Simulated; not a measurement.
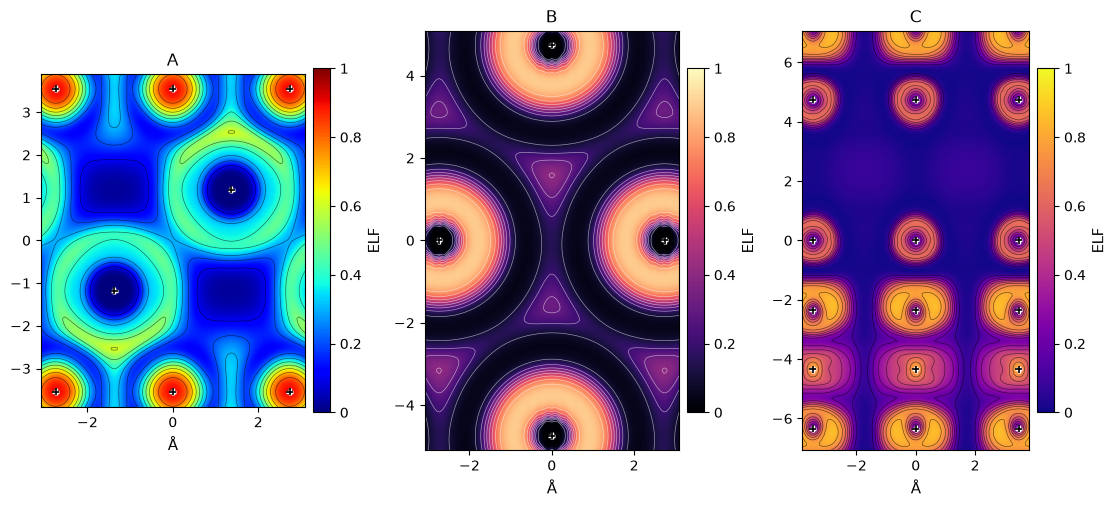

The electron localisation function of 3 systems, each on a plane through atoms (crosses mark nuclei in the plane).

Level of theory: DFT PBE, scalar-relativistic, plane waves, PAW.

System 1: Na2HgO2, the (010) plane of the conventional cell. Space group I4/mmm.

```cif
data_structure
_symmetry_space_group_name_H-M 'P 1'
_symmetry_Int_Tables_number 1
_cell_length_a 3.4692
_cell_length_b 3.4692
_cell_length_c 13.4363
_cell_angle_alpha 90.000
_cell_angle_beta 90.000
_cell_angle_gamma 90.000
_cell_volume 161.71
loop_
_atom_site_label
_atom_site_type_symbol
_atom_site_fract_x
_atom_site_fract_y
_atom_site_fract_z
_atom_site_occupancy
Na1 Na 0.00000 0.00000 0.32372 1
Na2 Na 0.50000 0.50000 0.82372 1
Na3 Na 0.50000 0.50000 0.17628 1
Na4 Na 0.00000 0.00000 0.67628 1
Hg1 Hg 0.00000 0.00000 0.00000 1
Hg2 Hg 0.50000 0.50000 0.50000 1
O1 O 0.00000 0.00000 0.14831 1
O2 O 0.50000 0.50000 0.64831 1
O3 O 0.50000 0.50000 0.35169 1
O4 O 0.00000 0.00000 0.85169 1
```

System 2: Cs, the (001) plane of the conventional cell. Space group R-3m; a generated structure, not necessarily the stable one; computed without spin polarisation.

System 3: MnSb, the (110) plane of the conventional cell. Space group P6₃/mmc; changed on purpose from its base cell (strain along c alone, the other axes held, atoms relaxed: -2.0 %); spin-polarised.

```
CELL_PARAMETERS angstrom
4.09662 0.00000 0.00000
-2.04831 3.54778 0.00000
0.00000 0.00000 5.48507
ATOMIC_POSITIONS crystal
Mn 0.00000 0.00000 0.00000
Mn 0.00000 0.00000 0.50000
Sb 0.33333 0.66667 0.25000
Sb 0.66667 0.33333 0.75000
```

Question: Match each panel to its system.

Answer: Panel A is system 3, MnSb: the plane holds Mn and Sb. Mn–Sb (2.73 Å): the ELF reaches about 0.55 near the midpoint. Panel B is system 2, Cs: the plane holds Cs. Cs–Cs (5.48 Å): the ELF is about 0.15 at the midpoint (no shared electron pair shows on this line). Panel C is system 1, Na2HgO2: the plane holds Na, Hg and O. Hg–O (1.99 Å): the ELF peaks at about 0.75 in the valence shell of O, 0.6 Å from its nucleus, and is about 0.25 at the midpoint: no shared electron pair shows on this line.

Wall times: PBE single point (4 atoms), 38 s; PBE cell relaxation (2 runs, 5 to 9 atoms), 72 to 88 s each. They ran on one thread of AMD EPYC 9R45 (Zen 5). Launch command: `dft run input.yaml --threads 1 --pin off --max-ram 2560MiB --backend cpu --events-out ev --progress --plain --runs-dir out`. This isn't a like-for-like benchmark. The hosts were shared, and the program was a development build.
